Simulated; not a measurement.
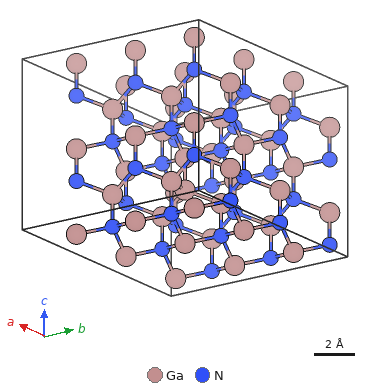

Starting structure of a defect cell of composition Ga37N35 (coarse preliminary run). A ball-and-stick model of the cell of the calculation (origin shifted), seen from a free direction.

Case: Ga on a N site (b), charge +0, atoms relaxed at the host's cell.

Theory: DFT PBE, scalar-relativistic, plane waves, PAW.

(plane-wave cutoff 420 eV; k-point mesh 1 × 1 × 1; occupations gaussian; smearing width 0.01 eV; no spin polarisation; atoms relaxed in a fixed cell; force threshold 0.025 eV/Å; at most 45 steps)

```
Ga N
1.0
     4.82756   -8.36157    0.00000
    -9.65511    0.00000    0.00000
     0.00000    0.00000  -10.48634
Ga N
37 35
Direct
  0.55556 0.44444 0.25043
  0.55556 0.44444 0.75043
  0.22222 0.44444 0.25043
  0.22222 0.44444 0.75043
  0.88889 0.44444 0.25043
  0.88889 0.44444 0.75043
  0.55556 0.11111 0.25043
  0.55556 0.11111 0.75043
  0.22222 0.11111 0.25043
  0.22222 0.11111 0.75043
  0.88889 0.11111 0.25043
  0.88889 0.11111 0.75043
  0.55556 0.77778 0.25043
  0.55556 0.77778 0.75043
  0.22222 0.77778 0.25043
  0.22222 0.77778 0.75043
  0.88889 0.77778 0.25043
  0.88889 0.77778 0.75043
  0.44444 0.55556 0.00043
  0.44444 0.55556 0.50043
  0.11111 0.55556 0.00043
  0.11111 0.55556 0.50043
  0.77778 0.55556 0.00043
  0.77778 0.55556 0.50043
  0.44444 0.22222 0.00043
  0.44444 0.22222 0.50043
  0.11111 0.22222 0.00043
  0.11111 0.22222 0.50043
  0.77778 0.22222 0.00043
  0.77778 0.22222 0.50043
  0.44444 0.88889 0.00043
  0.44444 0.88889 0.50043
  0.11111 0.88889 0.00043
  0.11111 0.88889 0.50043
  0.77778 0.88889 0.00043
  0.77778 0.88889 0.50043
  0.55556 0.44444 0.06207
  0.55556 0.44444 0.56207
  0.22222 0.44444 0.06207
  0.22222 0.44444 0.56207
  0.88889 0.44444 0.06207
  0.88889 0.44444 0.56207
  0.55556 0.11111 0.06207
  0.55556 0.11111 0.56207
  0.22222 0.11111 0.06207
  0.22222 0.11111 0.56207
  0.88889 0.11111 0.06207
  0.88889 0.11111 0.56207
  0.55556 0.77778 0.06207
  0.55556 0.77778 0.56207
  0.22222 0.77778 0.06207
  0.22222 0.77778 0.56207
  0.88889 0.77778 0.06207
  0.88889 0.77778 0.56207
  0.44444 0.55556 0.31207
  0.44444 0.55556 0.81207
  0.11111 0.55556 0.31207
  0.11111 0.55556 0.81207
  0.77778 0.55556 0.31207
  0.77778 0.55556 0.81207
  0.44444 0.22222 0.31207
  0.44444 0.22222 0.81207
  0.11111 0.22222 0.31207
  0.11111 0.22222 0.81207
  0.77778 0.22222 0.31207
  0.77778 0.22222 0.81207
  0.44444 0.88889 0.31207
  0.44444 0.88889 0.81207
  0.11111 0.88889 0.31207
  0.11111 0.88889 0.81207
  0.77778 0.88889 0.31207
  0.77778 0.88889 0.81207
```

**Where does the relaxation end?**

Over 5 geometry steps the energy falls by 4.329 eV per cell of the calculation. The largest force component goes from 7.1 to 0.021 eV/Å. The atom that moves furthest is Ga1 (0.37 Å along +c). Largest moves by element: Ga 0.37 Å, N 0.17 Å. The cell doesn't change. Among the contacts that change: Ga19–Ga37 1.967 → 2.287 Å, Ga1–Ga37 1.975 → 2.221 Å, Ga20–N55 1.975 → 1.928 Å, Ga10–N46 1.975 → 1.940 Å. Among the angles between lasting bonds that change: Ga37–Ga23–N41 109.8° → 99.9°, Ga25–N43–Ga31 109.8° → 101.5°, Ga1–N61–Ga26 109.2° → 101.4°. Cost: 2.7 min on 4 threads of Arm Neoverse V2 (shared host), peak memory 1.3 GiB.

The end point in the same view:

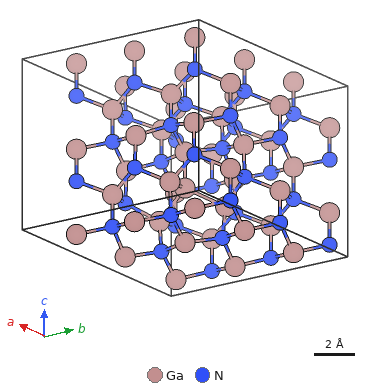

Limits of the set-up: the k-point mesh may be coarse for a cell with partly filled bands.
